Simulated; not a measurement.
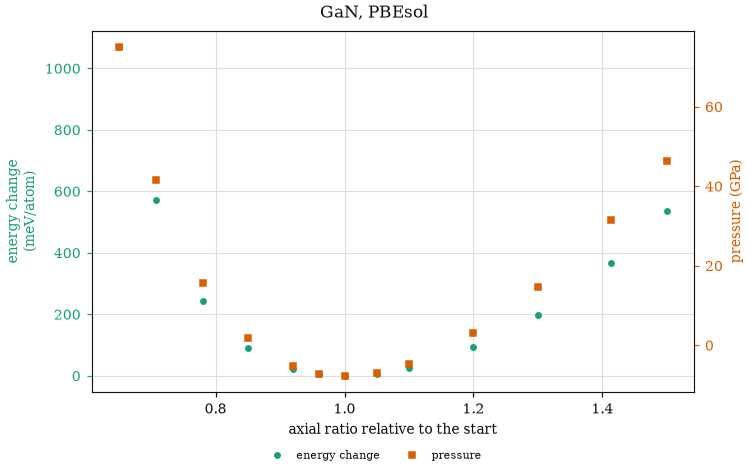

The figure shows the energy change and pressure against relative axial ratio for GaN, space group Fm-3m (No. 225).

Starting cell:
```
CELL_PARAMETERS angstrom
0.00000 2.13524 2.13524
2.13524 0.00000 2.13524
2.13524 2.13524 0.00000
ATOMIC_POSITIONS crystal
Ga 0.00000 0.00000 0.00000
N 0.50000 0.50000 0.50000
```

How it was computed, with an electronic-structure code: deformation of a crystal at fixed volume, lengths along the axis scaled against those across it, fractional coordinates fixed, by plane-wave density functional theory with PAW datasets, free energies less that of the undisturbed cell, pressure positive in compression; scalar-relativistic. Level: PBEsol, no spin polarisation.

```csv
setting,value
wave cutoff,420 eV
k mesh,16×16×16
occupations,Gaussian
smearing width,0.03 eV
k shift,"(0, 0, 0) (mesh steps)"
start,as given
path,tetragonal
axis direction,"(0, 0, 1) (Cartesian unit vector)"
```

### At which relative axial ratio is the energy change least?

The lowest computed point is at relative axial ratio 1.000 (0 meV/atom), in a single well.

### Read off the course of the pressure.

It goes from 75.0 GPa at relative axial ratio 0.650 to 46.3 GPa at 1.500, not monotonically, with a low of −7.7 GPa at 1.000, and changes sign near 0.87 and 1.16.

Note: gap closes along the scan on a mesh chosen for the insulator; narrow smearing for a metal; reference crystal is not relaxed.

Timing: 13 of the runs behind this (PBEsol single point; inputs of 2 atoms) needed 1.2 to 2.7 s of wall time each (median 2.6 s), on one thread (processor not recorded). Launch command: `dft run input.yaml --threads 1 --pin off --max-ram 1228MiB --backend cpu --events-out ev --progress --plain --runs-dir out`. The program was a development build.
